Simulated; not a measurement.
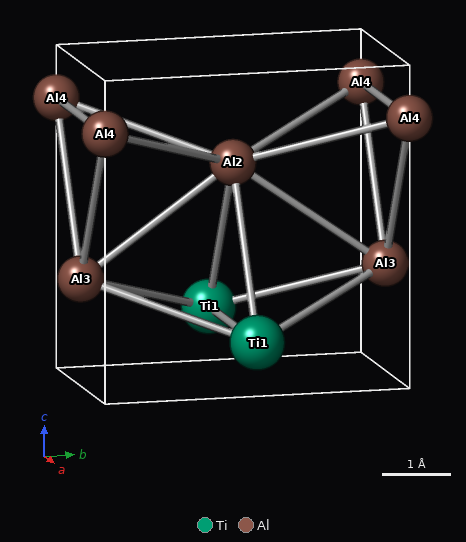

**Figure 1.** The structure (ball-and-stick view of the cell of the calculation, seen slightly off an axis; atoms are numbered from 1 in the order of the input). An atom can appear more than once, as a periodic image.

**Two runs on TiAl₃**

System: TiAl₃ (Pmm2, 4 atoms in the cell).
Method of the first run: DFT r2SCAN, scalar-relativistic, plane waves, PAW, no spin polarisation.

The structure derives from a Materials Project entry. Text and figures count atoms from 1; the logs count them from 0 in places.

### Input, the first run
```yaml
crystal:
  lattice:
    - [2.839677, 0.0, 0.0]
    - [0.0, 4.681264, 0.0]
    - [0.0, 0.0, 4.900742]
  atoms:
    - { symbol: Ti, position: [0.0, 0.5, 0.165916] }
    - { symbol: Al, position: [0.5, 0.5, 0.667271] }
    - { symbol: Al, position: [0.5, 0.0, 0.330912] }
    - { symbol: Al, position: [0.0, 0.0, 0.8359] }
basis:
  ecutwfc: 500
kpoints:
  mp_grid: { grid: [6, 4, 4] }
hamiltonian:
  xc: r2scan
scf:
  occupations: { method: gaussian, width: 0.1 }
output:
  forces: true
  stress: true
  eigenvalues: true
```

Launched with:
```bash
dft run input.yaml --threads 1 --pin off --max-ram 2560MiB --backend cpu --events-out ev --progress --plain --runs-dir out
```

Hardware: 1 thread of AMD EPYC (Zen 5), 32 GiB of memory available, shared host.

### Output, shortened to warnings, some set-up lines, iterations and results (the first run)
```
Basis set: ecut = 500 eV, 1651 PW (Γ), exchange–correlation on 96×144×144 points (64 copies of the dense FFT grid, shifted against one another)
Symmetry: 4 space group operations
k-points: 36 of 96 (time reversal used)
Initial density: superposition of atomic densities (neutral atoms: chi_scale 0, normalization atom), corrected by the library's trained network
[...]
SCF iter   1: F=—  HF=-4126.638342 eV  |F-HF|=—  |Δ(HF+E_count)|=         —  Δρ=1.07e-2  dr2=1.02e-1  dr2_τ=2.38e-2  ethr=1.77e-3  ⟨swp⟩=5.8  Hψ=3205  notcnv=0
SCF iter   2: F=—  HF=-4126.677661 eV  |F-HF|=—  |Δ(HF+E_count)|=   3.93e-2  Δρ=5.09e-3  dr2=2.90e-2  dr2_τ=2.75e-3  ethr=4.84e-4  ⟨swp⟩=2.3  Hψ=1301  notcnv=0  defer=3
SCF iter   3: F=—  HF=-4126.675521 eV  |F-HF|=—  |Δ(HF+E_count)|=   2.14e-3  Δρ=2.50e-3  dr2=4.94e-3  dr2_τ=8.62e-5  ethr=1.38e-4  ⟨swp⟩=2.0  Hψ=730  notcnv=0  defer=3
SCF iter   4: F=—  HF=-4126.674981 eV  |F-HF|=—  |Δ(HF+E_count)|=   5.40e-4  Δρ=2.98e-4  dr2=7.57e-5  dr2_τ=7.43e-6  ethr=2.35e-5  ⟨swp⟩=2.6  Hψ=753  notcnv=0  defer=3
SCF iter   5: F=—  HF=-4126.674979 eV  |F-HF|=—  |Δ(HF+E_count)|=   2.13e-6  Δρ=9.75e-5  dr2=7.22e-6  dr2_τ=4.24e-7  ethr=3.60e-7  ⟨swp⟩=2.3  Hψ=894  notcnv=0  defer=3
SCF iter   6: F=—  HF=-4126.674978 eV  |F-HF|=—  |Δ(HF+E_count)|=   8.03e-7  Δρ=2.41e-5  dr2=5.64e-7  dr2_τ=2.37e-8  ethr=3.44e-8  ⟨swp⟩=2.3  Hψ=748  notcnv=0  defer=3
SCF iter   7: F=-4126.674978 eV  HF=-4126.674978 eV  |F-HF|=1.06e-8  |Δ(HF+E_count)|=   6.17e-8  Δρ=4.34e-6  dr2=1.65e-8  dr2_τ=7.19e-10  ethr=4.76e-10  ⟨swp⟩=5.3  Hψ=2379  …
SCF 1 converged in 7 iterations: F = -4126.674978 eV  dr2 = 1.65e-8
SCF converged after 7 iterations
Free energy (F): -4126.674978 eV
Harris-Foulkes:  -4126.674978 eV  (|F-HF|=1.06e-8)
Internal energy: -4126.660383 eV  (E = F + TS)
E sigma→0 (E₀):  -4126.667681 eV
Entropy (-TS):   -0.014595 eV (-3.649 meV/atom)
Fermi energy:    9.465669 eV
--- Per-component energies (eV) ---
  E_band       = -173.131601
  E_kinetic    = 342.647421
  E_local      = -1286.946012  (includes V_loc(G=0)·N_el)
  E_nonlocal   = 37.025216
  E_hartree    = 569.651062
  E_xc         = -203.574806
  E_vxc        = -226.858245  (∫ρ·V_xc dr)
  E_paw        = -2476.610225  (= ΣΔE_a)
  E_vpaw       = -191.057281  (= ΣTr[D̂ρ^β])
  E_aug_tail   = 0.000090  (compensation charges beyond the density's cutoff)
  E_vtau       = 12.759610  (kinetic-family band-sum trace: ∫τ·v_τ [+ j·A + Jᵃ·Aᵃ] dr)
  E_ewald      = -1108.419348
  E_core_change = -0.433781  (= ΣΔE_core)
  E_smearing   = -0.014595  (= −TS)
  E_closure    = 0.000000  (closes the sum)
  Σ components = -4126.674978   (vs F -4126.674978, Δ=0.00e0)
--- Forces (eV/Å), atoms counted from 1 ---
  atom   1  Ti     0.00000000     0.00000000    -0.02191488
  atom   2  Al     0.00000000     0.00000000    -0.03520324
  atom   3  Al     0.00000000     0.00000000    -0.00481818
  atom   4  Al     0.00000000     0.00000000     0.06189432
  max |Σ_I F_I| component: 4.20e-5 eV/Å
--- Stress (GPa, compression-positive) ---
       -3.600679       0.000000       0.000000
        0.000000      -2.512936       0.000000
        0.000000       0.000000      -0.470391
  P = ⅓ Tr σ = -2.1947 GPa (-21.947 kbar)
```

The second run used a changed input.

### The two runs side by side

```tsv
quantity	the first run	the second run
outcome	converged	converged
free energy per atom (eV)	−1031.6687	−1031.6607
energy per atom, smearing taken to zero (eV)	−1031.6669	−1031.6590
gap on the mesh (eV)	0.00	0.00
pressure (GPa)	−2.19	−2.18
largest force (eV/Å)	0.062	0.033
SCF iterations	7	7
irreducible k-points	36	490
plane waves at Γ	1651	1651
wall time (shared host)	2.8 s	28 s
```

What was changed in the input?

The change (lines with − go, lines with + come):
```diff
-  mp_grid: { grid: [6, 4, 4] }
+  mp_grid: { grid: [18, 12, 12] }
```

The free energy of the second run is 8.1 meV per atom higher, which measures how much it depends on this numerical setting. The largest force goes from 0.062 to 0.033 eV/Å. The number of SCF iterations is the same. The irreducible k-points go from 36 to 490. On the same kind of shared host the second run took about 10 times as long.

### Output, shortened to warnings, some set-up lines, iterations and results (the second run)
```
Basis set: ecut = 500 eV, 1651 PW (Γ), exchange–correlation on 96×144×144 points (64 copies of the dense FFT grid, shifted against one another)
Symmetry: 4 space group operations
k-points: 490 of 2592 (time reversal used)
Initial density: superposition of atomic densities (neutral atoms: chi_scale 0, normalization atom), corrected by the library's trained network
[...]
SCF iter   1: F=—  HF=-4126.607155 eV  |F-HF|=—  |Δ(HF+E_count)|=         —  Δρ=1.08e-2  dr2=1.10e-1  dr2_τ=2.39e-2  ethr=1.77e-3  ⟨swp⟩=5.6  Hψ=43277  notcnv=0
SCF iter   2: F=—  HF=-4126.645519 eV  |F-HF|=—  |Δ(HF+E_count)|=   3.84e-2  Δρ=5.05e-3  dr2=2.78e-2  dr2_τ=2.84e-3  ethr=5.23e-4  ⟨swp⟩=2.8  Hψ=18301  notcnv=0  defer=50
SCF iter   3: F=—  HF=-4126.643356 eV  |F-HF|=—  |Δ(HF+E_count)|=   2.16e-3  Δρ=2.48e-3  dr2=5.14e-3  dr2_τ=8.65e-5  ethr=1.32e-4  ⟨swp⟩=2.0  Hψ=10251  notcnv=0  defer=50
SCF iter   4: F=—  HF=-4126.642728 eV  |F-HF|=—  |Δ(HF+E_count)|=   6.28e-4  Δρ=2.89e-4  dr2=6.84e-5  dr2_τ=5.63e-6  ethr=2.45e-5  ⟨swp⟩=2.5  Hψ=10314  notcnv=0  defer=50
SCF iter   5: F=—  HF=-4126.642720 eV  |F-HF|=—  |Δ(HF+E_count)|=   7.74e-6  Δρ=8.69e-5  dr2=5.53e-6  dr2_τ=3.44e-7  ethr=3.26e-7  ⟨swp⟩=2.3  Hψ=12145  notcnv=0  defer=50
SCF iter   6: F=—  HF=-4126.642719 eV  |F-HF|=—  |Δ(HF+E_count)|=   8.97e-7  Δρ=2.02e-5  dr2=3.67e-7  dr2_τ=1.74e-8  ethr=2.63e-8  ⟨swp⟩=2.4  Hψ=10097  notcnv=0  defer=50
SCF iter   7: F=-4126.642719 eV  HF=-4126.642719 eV  |F-HF|=1.63e-8  |Δ(HF+E_count)|=   4.20e-8  Δρ=4.34e-6  dr2=2.01e-8  dr2_τ=7.39e-10  ethr=4.76e-10  ⟨swp⟩=5.4  Hψ=32183  …
SCF 1 converged in 7 iterations: F = -4126.642719 eV  dr2 = 2.01e-8
SCF converged after 7 iterations
Free energy (F): -4126.642719 eV
Harris-Foulkes:  -4126.642719 eV  (|F-HF|=1.63e-8)
Internal energy: -4126.629370 eV  (E = F + TS)
E sigma→0 (E₀):  -4126.636045 eV
Entropy (-TS):   -0.013350 eV (-3.337 meV/atom)
Fermi energy:    9.361404 eV
--- Per-component energies (eV) ---
  E_band       = -173.098662
  E_kinetic    = 342.708764
  E_local      = -1287.031009  (includes V_loc(G=0)·N_el)
  E_nonlocal   = 37.081091
  E_hartree    = 569.669928
  E_xc         = -203.566750
  E_vxc        = -226.852624  (∫ρ·V_xc dr)
  E_paw        = -2476.638354  (= ΣΔE_a)
  E_vpaw       = -191.102534  (= ΣTr[D̂ρ^β])
  E_aug_tail   = 0.000090  (compensation charges beyond the density's cutoff)
  E_vtau       = 12.763651  (kinetic-family band-sum trace: ∫τ·v_τ [+ j·A + Jᵃ·Aᵃ] dr)
  E_ewald      = -1108.419348
  E_core_change = -0.433781  (= ΣΔE_core)
  E_smearing   = -0.013350  (= −TS)
  E_closure    = 0.000000  (closes the sum)
  Σ components = -4126.642719   (vs F -4126.642719, Δ=0.00e0)
--- Forces (eV/Å), atoms counted from 1 ---
  atom   1  Ti     0.00000000     0.00000000    -0.01221613
  atom   2  Al     0.00000000     0.00000000    -0.01927831
  atom   3  Al     0.00000000     0.00000000     0.03305825
  atom   4  Al     0.00000000     0.00000000    -0.00159505
  max |Σ_I F_I| component: 3.12e-5 eV/Å
--- Stress (GPa, compression-positive) ---
       -3.502290       0.000000       0.000000
        0.000000      -1.848477       0.000000
        0.000000       0.000000      -1.189684
  P = ⅓ Tr σ = -2.1802 GPa (-21.802 kbar)
```
